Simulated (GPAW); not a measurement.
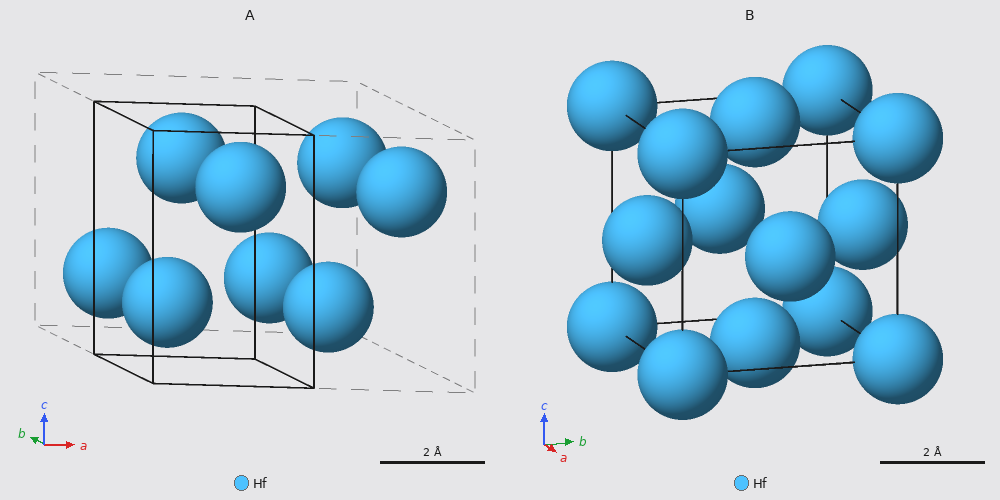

Two structures of Hf, each relaxed (cell and atoms) at zero pressure; conventional cells in solid outline, small ones repeated, each panel with its own scale. Alike in all runs: GPAW 26.7.0; functional PBEsol; dispersion D3; potentials PAW data sets generated in the run's folder for this functional; cutoff 600 eV; occupations fermi-dirac, width 0.05 eV; no spin polarisation; no spin-orbit coupling.

### Give the type and space group of each panel.

A: hexagonal close-packed (Mg type), P6₃/mmc; B: face-centred cubic (Cu type), Fm-3m.

### Rank them by energy, lowest first.

A, then B (+65 meV/atom), static energies at zero smearing.

### Collect the results in a table.

| panel | space group | E − E(lowest) (meV/atom) | volume (Å³/atom) |
| --- | --- | --- | --- |
| A | P6₃/mmc | 0 | 21.1 |
| B | Fm-3m | 65 | 21.0 |

The starts are database entries or structure types tried for this composition, and the most stable form need not be among them.

Caveat: the grids may change between steps; spin-orbit coupling is left out, which matters for Hf, if less for volumes and forces than for levels.

Time and hardware: of two timed runs behind this (PBEsol+D3 cell relaxation), the shorter needed 27 s of wall time and the longer 1.8 min, on one thread of Arm Neoverse V1 or Arm Neoverse V2. The hosts were shared with other jobs, which can slow a run.
